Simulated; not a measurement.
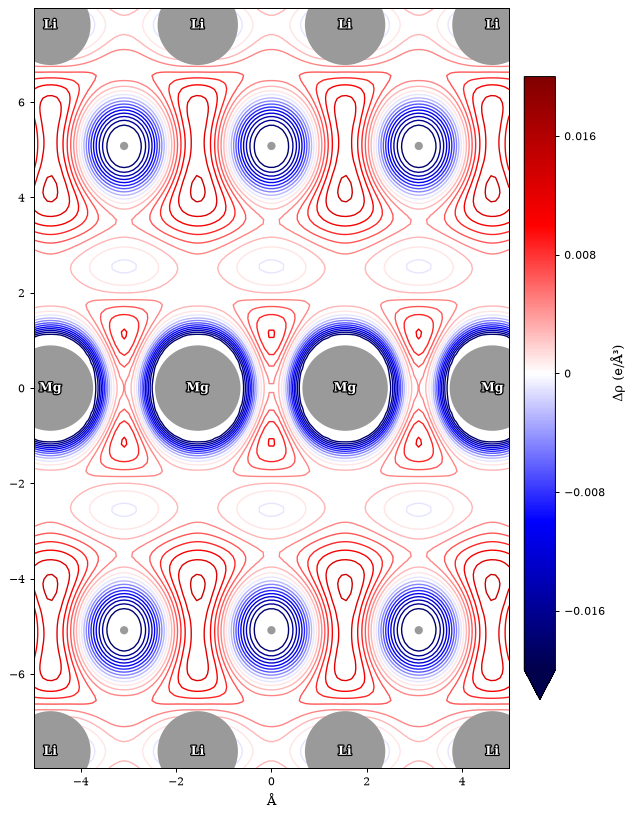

LiMg. Density of the crystal less the sum of free-atom densities: a map on the (010) plane of the conventional cell, with grey discs over the atomic cores. Cores are masked to 0.8 Å (Li) and 0.9 Å (Mg).

Space group R-3m. The cell comes from a database of computed structures, not from a measurement.

Computed with an electronic-structure code, DFT PBEsol, scalar-relativistic, plane waves, PAW.

In a PAW calculation such maps are meaningful between the atoms, not at the nuclei.

Q: Describe the bonding charge.

A: Li–Li (3.09 Å): Δρ is about zero at the midpoint.
Mg–Mg (3.09 Å): Δρ is about zero at the midpoint.
Li–Mg (3.10 Å): Δρ is about zero at the midpoint (this contact isn't in the plane drawn).
Over the whole cell, outside the masked cores, the largest gain, 0.015 e/Å³, lies 2.1 Å from a magnesium nucleus and 2.3 Å from a lithium one, and the largest loss lies at the edge of the masked core of Mg.
In all about 0.08 e an atom is rearranged against the free atoms.

Cost of the run: 24 s on 1 thread of Intel(R) Xeon(R) Platinum 8259CL CPU @ 2.50GHz (Skylake/Cascade Lake) (shared host), peak memory 0.45 GiB.
